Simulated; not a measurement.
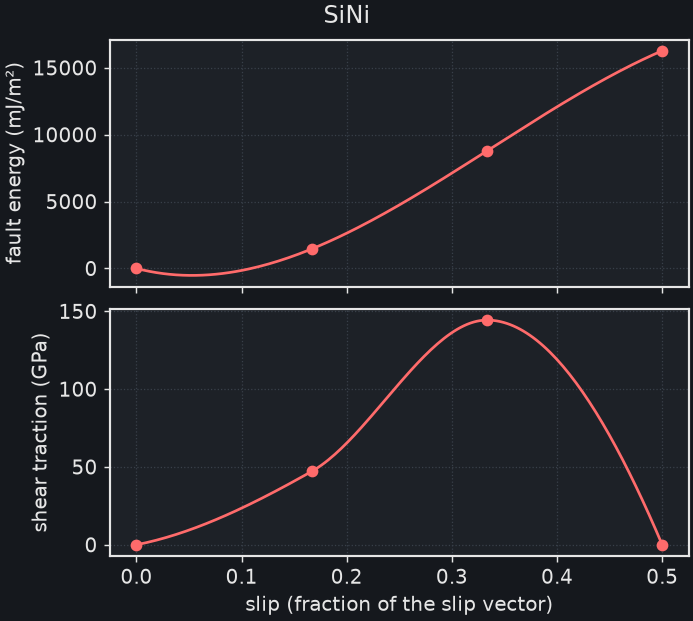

**Figure.** Fault energy and shear traction against slip for SiNi, space group Pmmn (No. 59).

The highest fault energy among the points, a lower bound to the barrier to rigid slip along this vector, is 16300 mJ/m² at slip 0.5, half-way along the vector; no local minimum, hence no metastable fault, shows among the points. The shear traction goes from 0 GPa at slip 0.0000 to 0 GPa at 0.5000, not monotonically, with a high of 144 GPa at 0.3333.

Computed with an electronic-structure code: rigid slide of a crystal across a plane by tilting cell vector c, one fault a cell, unrelaxed, by plane-wave density functional theory with PAW datasets, free energies less that of the undisturbed cell; scalar-relativistic. Level: PBE, no spin polarisation.

```
          setting                                        value
      wave cutoff                                       420 eV
           k mesh                                      15×14×4
      occupations                                     Gaussian
   smearing width                                      0.15 eV
          k shift                       (0, 0, 0) (mesh steps)
            start                                      relaxed
height of the cut                0 (fraction of cell vector c)
      slip vector  (1, -1) (multiples of cell vectors a and b)
```

Starting cell:
```
CELL_PARAMETERS angstrom
-3.05528 0.00000 0.00000
0.00000 -3.25831 0.00000
0.00000 0.00000 14.12817
ATOMIC_POSITIONS crystal
Si 0.50000 0.50000 0.11441
Si 0.50000 0.50000 0.44774
Si 0.50000 0.50000 0.78108
Si 0.00000 0.00000 0.88562
Si 0.00000 0.00000 0.21896
Si 0.00000 0.00000 0.55229
Ni 0.50000 0.50000 0.94745
Ni 0.50000 0.50000 0.28079
Ni 0.50000 0.50000 0.61412
Ni 0.00000 0.00000 0.05258
Ni 0.00000 0.00000 0.38591
Ni 0.00000 0.00000 0.71925
```

Note: atoms far too close at some points of the scan; no spin polarisation, a magnetic state may lie lower.

Time and hardware: 4 of the runs behind this (PBE single point; inputs of 12 atoms) took 41 s to 1.9 min of wall time each, on 2 threads of Intel Xeon at 2.6 GHz (Ice Lake). Launch command: `dft run input.yaml --threads 2 --pin off --max-ram 5120MiB --backend cpu --events-out ev --progress --plain --runs-dir out`. The hosts were shared, and the program was a development build.
